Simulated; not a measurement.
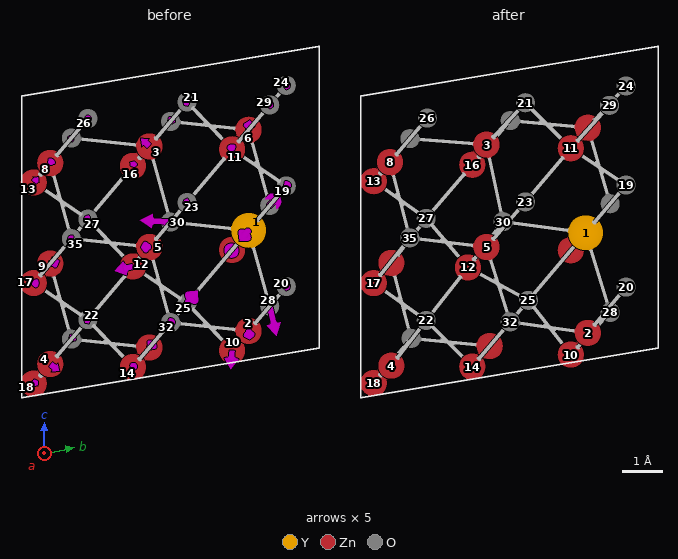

The structure of a defect cell of composition YZn₁₇O₁₈ before (left) and after (right) a relaxation, at one scale. The purple arrows give the displacements, 5 times their true length.

The picture is a ball-and-stick view of the cell of the calculation (origin shifted), seen along the a axis.

These are results of DFT PBE, scalar-relativistic, plane waves, PAW, not measurements. Settings: plane-wave cutoff 420 eV; k-point mesh 2 × 2 × 2; occupations gaussian; smearing width 0.02 eV; mesh shifted by (0.5, 0.5, 0.5); collinear spin; atoms relaxed in a fixed cell; force threshold 0.03 eV/Å; at most 40 steps.

**Summarise the run.**

The energy falls by 0.929 eV per cell of the calculation in 4 accepted moves (5 points after the start). The largest force component goes from 2.6 to 0.02 eV/Å. 1 step only repeated the SCF at the same geometry. The largest moves, 0.17 Å, are those of O atoms. Largest moves by element: O 0.17 Å, Zn 0.11 Å, Y 0.11 Å. The cell doesn't change. Some distances before and after: O–Y 3.287 → 3.056 Å, O–Y 2.007 → 2.153 Å, O–Y 1.999 → 2.132 Å, O–Zn 2.007 → 2.064 Å. Among the angles between lasting bonds that change: Zn–O–Zn 108.7° → 102.4°, Zn–O–Zn 110.3° → 115.5°, O–Zn–O 110.3° → 105.1°.

Limits of the set-up: the k-point mesh is coarse for a cell with partly filled bands; the periodic images lie only 7.8 Å apart, so the values are limited by the cell's size.

The PBE relaxation behind this (36 atoms in its input) took 75 s of wall time on 8 threads of Arm Neoverse V1, with a peak memory of 2 GiB. Launch command: `dft run input.yaml --threads 8 --pin off --max-ram 16384MiB --backend cpu --events-out ev --progress --plain --runs-dir out`. The host was shared with other jobs. The program was a development build.
